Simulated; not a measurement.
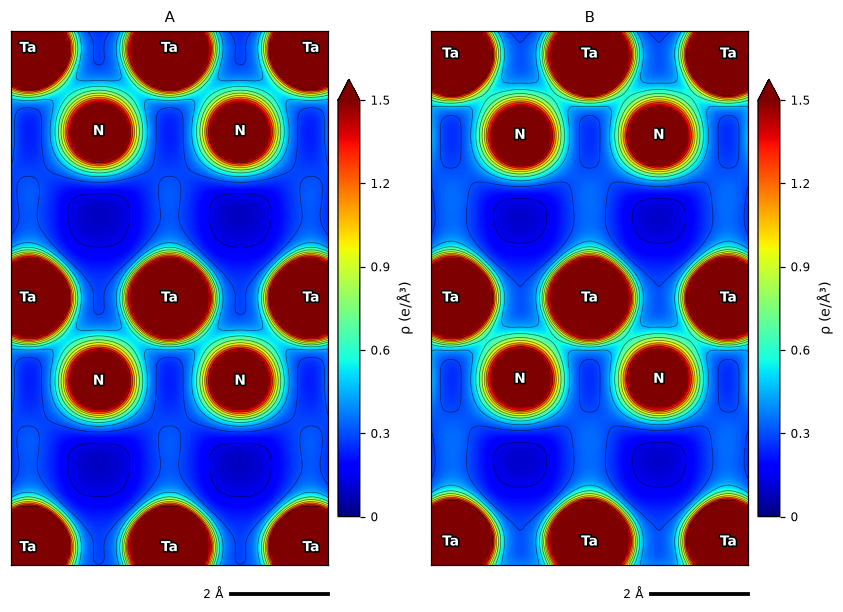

TaN. The valence charge density (pseudo) of two cells that differ in size, on the (110) plane of each (indices in the axes of the calculation cell), at one length scale and on one colour scale: A has 10.9 Å³ an atom and B 10.2.

Level of theory: DFT PBE, scalar-relativistic, plane waves, PAW.

Core electrons are frozen (PAW), and the valence fields are smoothed inside the atomic spheres.

The larger cell:

```
Ta N
1.0
     2.95047    0.00000    0.00000
    -1.47524    2.55518    0.00000
     0.00000    0.00000    2.89735
Ta N
1 1
Direct
  0.33333 0.66667 0.50000
  0.00000 0.00000 0.00000
```

The smaller cell: a = 2.884 Å, b = 2.884 Å, c = 2.843 Å, α = 90.00°, β = 90.00°, γ = 120.00°.

What changes from the larger cell to the smaller?

Answer. From the larger cell to the smaller, Ta–Ta goes from 2.90 to 2.84 Å, and the density at its midpoint from 0.28 to 0.31 e/Å³; Ta–N goes from 2.24 to 2.19 Å, and the density at its midpoint from 0.53 to 0.59 e/Å³; the pressure goes from 0.0 to 25 GPa.

Time and hardware: of two timed runs behind this (PBE cell relaxation; inputs of 2 atoms), the shorter took 14 s of wall time and the longer 25 s, on one thread of AMD EPYC 9R45 (Zen 5). The hosts were shared with other jobs. The program was a development build.
